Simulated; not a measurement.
**Single-point calculation of Ti$_{3}$O$_{2}$ (part 2 of 2)**

Continued. System: Ti$_{3}$O$_{2}$ (R-3c, 10 atoms in the cell). Method: DFT PBEsol, scalar-relativistic, plane waves, PAW, spin-polarised; cutoff 420 eV, 6×6×6 k-mesh, Gaussian smearing of 0.1 eV, collinear spins. The structure derives from a Materials Project entry.

Geometry of the input (Å; fractional positions):
```
2.5511  1.4729  4.9538
-2.5511  1.4729  4.9538
0.0000  -2.9457  4.9538
Ti 0.9192  0.5808  0.2500
Ti 0.5808  0.2500  0.9192
Ti 0.2500  0.9192  0.5808
Ti 0.7500  0.0808  0.4192
Ti 0.4192  0.7500  0.0808
Ti 0.0808  0.4192  0.7500
O  0.8375  0.8375  0.8375
O  0.6625  0.6625  0.6625
O  0.3375  0.3375  0.3375
O  0.1625  0.1625  0.1625
```

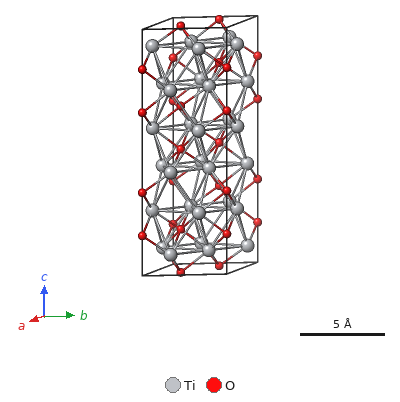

Fig. 1: The input geometry (ball-and-stick view of the cell 3 times as large as that of the calculation, set on its symmetry axes, seen slightly off an axis). An atom can appear more than once, as a periodic image.

## Output, continued
```
--- Forces (eV/Å), atoms counted from 1 ---
  atom   1  Ti     0.16895769    -0.00000000    -0.00000000
  atom   2  Ti    -0.08447885    -0.14632165     0.00000000
  atom   3  Ti    -0.08447885     0.14632165    -0.00000000
  atom   4  Ti     0.08447885    -0.14632165     0.00000000
  atom   5  Ti     0.08447885     0.14632165    -0.00000000
  atom   6  Ti    -0.16895769    -0.00000000     0.00000000
  atom   7  O     -0.00000000     0.00000000     0.03764263
  atom   8  O     -0.00000000    -0.00000000    -0.03764263
  atom   9  O      0.00000000     0.00000000     0.03764263
  atom  10  O      0.00000000    -0.00000000    -0.03764263
  max |Σ_I F_I| component: 2.49e-17 eV/Å
--- Stress (GPa, compression-positive) ---
       -5.730516      -0.000000      -0.000000
        0.000000      -5.730516      -0.000000
       -0.000000      -0.000000      -5.804703
  P = ⅓ Tr σ = -5.7552 GPa (-57.552 kbar)
--- Band table (eV; the first three rows and the last of 64) ---
  k-point 0 ↑: bands = ["-41.3167", "-41.2185", "-41.1799", "-41.1799", "-41.1751", "-41.1751", "-18.2966", "-18.0185", "-17.9672", "-17.9672", "-17.8098", "-17.7630", "-17.7551", "-17.7551", "-17.6438", "-17.6438", "-17.6119", "-17.5453", "-17.5453", "-17.3811", "-17.3029", "-17.3029", "-17.3001", "-17.3001", "-5.8416", "-4.9406", "-4.9129", "-4.5986", "6.9607", "7.3925", "7.3925", "8.1291", "8.5437", "8.5437", "8.8598", "8.8598", "9.2875", "9.2875", "9.3174", "9.7730", "12.3302", "14.8017", "14.8017", "14.8986", "15.3479", "15.3479", "15.3707", "15.5060", "15.6425", "15.6425", "16.1460", "16.1460", "16.7062", "16.7062", "17.5208", "17.5208", "17.7447", "17.8745", "17.8957", "17.9492", "17.9492", "18.5639"]
  k-point 1 ↑: bands = ["-41.3070", "-41.2143", "-41.1890", "-41.1837", "-41.1770", "-41.1746", "-18.2675", "-18.0821", "-18.0057", "-17.8710", "-17.8689", "-17.7591", "-17.7259", "-17.7031", "-17.6496", "-17.6446", "-17.5672", "-17.5533", "-17.5470", "-17.3839", "-17.3525", "-17.3298", "-17.3027", "-17.3005", "-5.7528", "-4.9482", "-4.9426", "-4.6486", "7.0920", "7.4595", "7.5104", "8.0811", "8.3662", "8.4443", "8.7933", "8.8549", "9.2851", "9.3031", "9.3534", "9.6897", "12.6388", "14.5208", "14.5435", "14.6978", "15.0254", "15.0627", "15.6017", "15.6352", "15.7134", "15.7173", "16.3639", "16.5534", "16.7242", "16.8435", "17.2781", "17.3627", "17.8739", "18.0276", "18.0829", "18.1749", "18.3121", "18.4891"]
  k-point 2 ↑: bands = ["-41.2808", "-41.2131", "-41.2026", "-41.1878", "-41.1827", "-41.1790", "-18.1921", "-18.1000", "-18.0740", "-17.9169", "-17.7673", "-17.7657", "-17.7227", "-17.6616", "-17.6491", "-17.6137", "-17.5913", "-17.5651", "-17.4822", "-17.4633", "-17.3617", "-17.3610", "-17.3204", "-17.3153", "-5.5255", "-5.0555", "-4.9352", "-4.7731", "7.4094", "7.6417", "7.7528", "7.9433", "8.1272", "8.1584", "8.7659", "8.8562", "9.2214", "9.2442", "9.3814", "9.5552", "13.1785", "14.0654", "14.1835", "14.3430", "14.7042", "14.9364", "15.4807", "15.5889", "15.9896", "16.1843", "16.7328", "16.8349", "17.1037", "17.1567", "17.2476", "17.3951", "17.9183", "18.0390", "18.2546", "18.2749", "18.3762", "18.5205"]
  k-point 31 ↓: bands = ["-41.2679", "-41.2679", "-41.1775", "-41.1775", "-41.1775", "-41.1775", "-18.0595", "-18.0595", "-17.8659", "-17.8659", "-17.8409", "-17.8409", "-17.8409", "-17.8409", "-17.6080", "-17.6080", "-17.6080", "-17.6080", "-17.5245", "-17.5245", "-17.3102", "-17.3102", "-17.3102", "-17.3102", "-5.2358", "-5.2358", "-4.9238", "-4.9238", "7.8328", "7.8328", "7.9892", "7.9892", "7.9892", "7.9892", "8.9874", "8.9874", "8.9874", "8.9874", "9.0668", "9.0668", "13.8110", "13.8110", "14.6764", "14.6764", "14.6764", "14.6764", "15.4419", "15.4419", "16.6251", "16.6251", "16.6251", "16.6251", "17.5742", "17.5742", "17.5742", "17.5742", "17.9256", "17.9256", "17.9256", "17.9256", "18.0368", "18.0368"]
--- Löwdin populations: 10 sites ---
  site symbol       q [e]    m [muB]
     0     Ti     11.4752    -0.0000
     1     Ti     11.4752    -0.0000
     2     Ti     11.4752    -0.0000
     3     Ti     11.4752    -0.0000
     4     Ti     11.4752    -0.0000
     5     Ti     11.4752    -0.0000
     6      O      6.6099     0.0000
     7      O      6.6099     0.0000
     8      O      6.6099     0.0000
     9      O      6.6099     0.0000
  spilling = 0.007389 (of n_electrons = 96.000000)
```

## File populations.tsv
```
# site	symbol	l	j	q_up	q_dn
# orbitals = lowdin
# n_electrons = 96.000000
# spilling = 0.007389
0	Ti	0_3S	-	0.959461	0.959461
0	Ti	0_4S	-	0.302909	0.302909
0	Ti	1_3P	-	2.994182	2.994182
0	Ti	2_3D	-	1.481050	1.481051
1	Ti	0_3S	-	0.959461	0.959461
1	Ti	0_4S	-	0.302909	0.302909
1	Ti	1_3P	-	2.994182	2.994182
1	Ti	2_3D	-	1.481050	1.481051
2	Ti	0_3S	-	0.959461	0.959461
2	Ti	0_4S	-	0.302909	0.302909
2	Ti	1_3P	-	2.994182	2.994182
2	Ti	2_3D	-	1.481050	1.481051
3	Ti	0_3S	-	0.959461	0.959461
3	Ti	0_4S	-	0.302909	0.302909
3	Ti	1_3P	-	2.994182	2.994182
3	Ti	2_3D	-	1.481050	1.481051
4	Ti	0_3S	-	0.959461	0.959461
4	Ti	0_4S	-	0.302909	0.302909
4	Ti	1_3P	-	2.994182	2.994182
4	Ti	2_3D	-	1.481050	1.481051
5	Ti	0_3S	-	0.959461	0.959461
5	Ti	0_4S	-	0.302909	0.302909
5	Ti	1_3P	-	2.994182	2.994182
5	Ti	2_3D	-	1.481050	1.481051
6	O	0_2S	-	0.851650	0.851650
6	O	1_2P	-	2.453283	2.453283
7	O	0_2S	-	0.851650	0.851650
7	O	1_2P	-	2.453283	2.453283
8	O	0_2S	-	0.851650	0.851650
8	O	1_2P	-	2.453283	2.453283
9	O	0_2S	-	0.851650	0.851650
9	O	1_2P	-	2.453283	2.453283
```

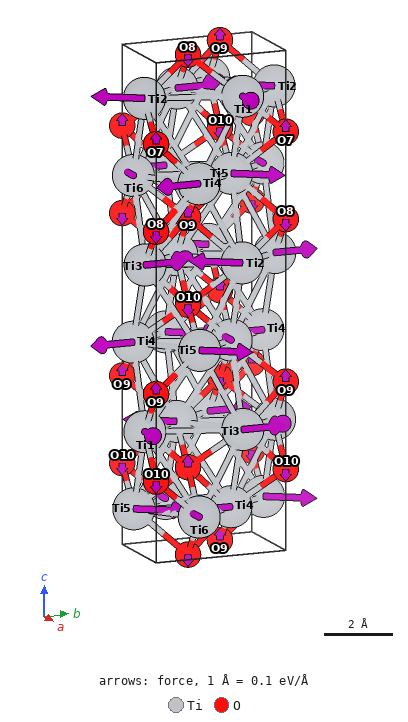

Fig. 2: Forces on the atoms as pink arrows (ball-and-stick view of the cell 3 times as large as that of the calculation, set on its symmetry axes, seen slightly off an axis; atoms are numbered from 1 in the order of the input). The largest act on all 6 Ti atoms (0.17 eV/Å). The geometry is not a stationary point of this energy.

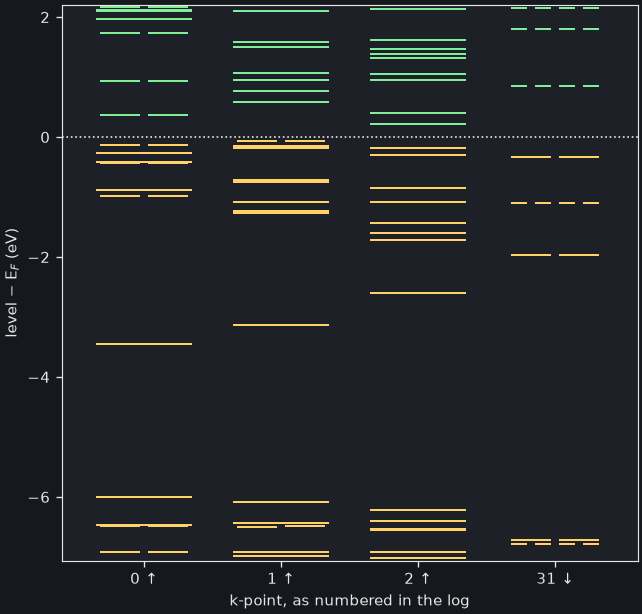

Fig. 3: Kohn–Sham levels near the Fermi level (dotted) at the few k-points that the log prints; levels within 0.02 eV of each other stand side by side. The system is metallic on the full mesh.

## Results in brief

| quantity | value |
| --- | --- |
| outcome | converged |
| space group (tolerance 0.01 Å) | R-3c (167) |
| electrons treated | 96 |
| free energy | −17098.7098 eV |
| Fermi energy | 15.778 eV |
| gap on the k-point mesh | none (metallic) |
| net moment of the cell | 0.00 μB |
| integrated absolute moment | 0.00 μB |
| pressure | −5.76 GPa |
| largest force (length of the vector) | 0.169 eV/Å |
| hardware | 2 threads of Arm Neoverse V2, 24 GiB of memory available, shared host |
| wall time | 25 s (CPU time 49 s) |
| peak memory | 0.62 GiB |

## Notes

Warnings of the run: starting moments were lost or changed. The cell is under a tension of 5.8 GPa at this level, so it is not at its volume of zero pressure.
